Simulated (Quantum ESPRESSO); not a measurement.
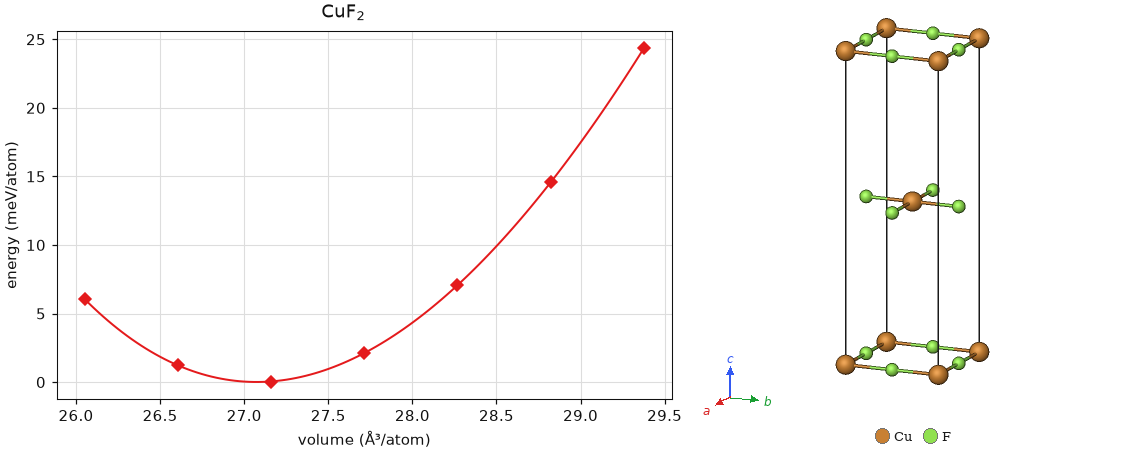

Plotted: energy against volume for CuF₂, space group I4/mmm (No. 139). The conventional cell is drawn beside the plot.

Structure:
```xyz
3
Lattice="-1.8664 1.8664 5.9669 1.8664 -1.8664 5.9669 1.8664 1.8664 -5.9669" Properties=species:S:1:pos:R:3 pbc="T T T"
Cu    0.0000    0.0000    0.0000
F     1.8664    0.0000    0.0000
F     0.0000    1.8664    0.0000
```

How it was computed, with Quantum ESPRESSO 7.5: plane-wave DFT, no spin polarisation; energies at scaled volumes of the given cell, shape and fractions fixed, counted from the fit's minimum, third-order Birch-Murnaghan fit. Level: PBEsol.

k mesh 10×10×10; occupations Fermi–Dirac; smearing width 0.05 eV; potentials GBRV 1.5 PBEsol; wave cutoff 761.9 eV; density cutoff 6095 eV.

This calculation gives: equilibrium volume 27.07 Å³/atom and bulk modulus 46.6 GPa.

Now F is replaced by Cl on all its sites, which gives CuCl₂ in the same structure. What happens?

The equilibrium volume rises from 27.07 to 44.80 Å³/atom (+65 %) and the bulk modulus falls from 46.6 to 25.0 GPa (−46 %).

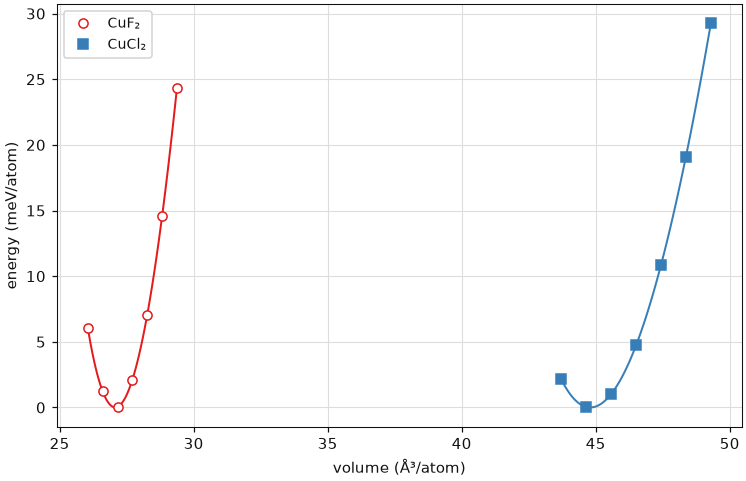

The two results together.

For both, limits of the calculation: the atomic fractions, and in a volume scan the shape, are frozen while scaling, which makes layered, chain and framework solids too stiff.

V0 and the bulk modulus come from third-order Birch–Murnaghan fits.

Run times: of two timed runs behind this (PBEsol equation of state; inputs of 3 atoms), the shorter took 11 min of wall time and the longer 18 min, on 2 MPI ranks of AMD EPYC 9R45 (Zen 5) or Arm Neoverse V2. Launch command: `OMP_NUM_THREADS=1 mpirun -n 2 pw.x -nk 2 -in pw.in > pw.out`. The hosts were shared with other jobs, which can slow a run.
